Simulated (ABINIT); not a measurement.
System: rutile-type SiO2, space group P4_2/mnm, 6 atoms in the cell.

```cif
data_structure
_symmetry_space_group_name_H-M 'P 1'
_symmetry_Int_Tables_number 1
_cell_length_a 4.2332
_cell_length_b 4.2332
_cell_length_c 2.6935
_cell_angle_alpha 90.000
_cell_angle_beta 90.000
_cell_angle_gamma 90.000
_cell_volume 48.27
loop_
_atom_site_label
_atom_site_type_symbol
_atom_site_fract_x
_atom_site_fract_y
_atom_site_fract_z
_atom_site_occupancy
Si1 Si 0.00000 0.00000 0.00000 1
Si2 Si 0.50000 0.50000 0.50000 1
O1 O 0.80684 0.19316 0.50000 1
O2 O 0.30684 0.30684 0.00000 1
O3 O 0.19316 0.80684 0.50000 1
O4 O 0.69316 0.69316 0.00000 1
```

Level of theory: r2SCAN, JTH PAW PBE v2.0, no spin polarisation, no spin-orbit coupling, 6×6×10 k mesh, 762 eV cutoff, Fermi-Dirac smearing of 0.05 eV; code ABINIT 10.8.3 (patched build).

What does the calculation give for the electronic structure? The path is Γ–X–M–Γ–Z–R–A–Z.

An insulator. The gap along this path is 5.94 eV and direct: both edges lie at Γ. The top valence level at Γ is a single band, not degenerate (spin aside). The top valence band spans 2.6 eV and the lowest conduction band 3.7 eV. The direct gaps are 9.32 eV at X, 10.21 eV at M and 11.20 eV at R.

The PAW data sets were made with another functional. LDA, GGA and most meta-GGA functionals understate gaps. The cell is at −13 GPa in this functional. The usual form of SiO2 is α-quartz.

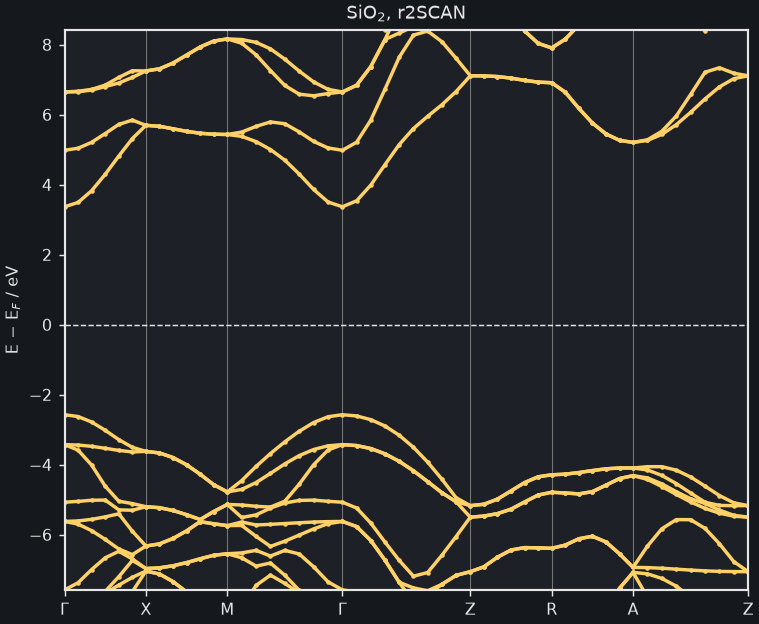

Band structure. Energies are counted from the Fermi level. The path runs straight from each named point to the next.

Time and hardware: the r2SCAN band structure behind this (6 atoms in its input) took 9.5 min (wall time) on one thread of Arm Neoverse V2. Launch command: `abinit run.abi > log 2>&1`. The host was shared with other jobs.
